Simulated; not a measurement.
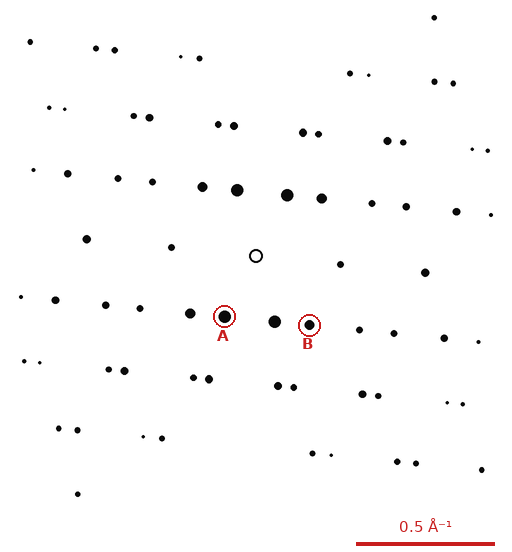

The pattern is a kinematic simulation for 120 kV electrons (no multiple scattering; isotropic B = 0.8 Å²). Two individuals of a reflection twin are superposed (a geometric construction: whether this twin forms is not tested). Crystal: S, space group R-3 (No. 148), a = 10.91 Å, c = 4.44 Å (hexagonal axes), zone axis [100]. Structure: the geometry relaxed with DFT r2SCAN, scalar-relativistic, plane waves, PAW.

In the first individual spot A is 0 -1 1 and spot B is 0 -3 0.

**Find the twin plane.**

(021). The spot positions of the combined pattern are mirror-symmetric about the row through 0 2 1 (d = 3.236 Å), which both individuals share, while a single individual has only symmetry 2 without that mirror line. Friedel's law adds a mirror line at right angles, along which no low-index reflection lies.

**Which other reflections coincide?**

Within the frame only the reflections of the common row coincide.

The r2SCAN cell relaxation behind this (6 atoms in its input) took 49 s (wall time) on one thread (processor not recorded). The program was a development build.
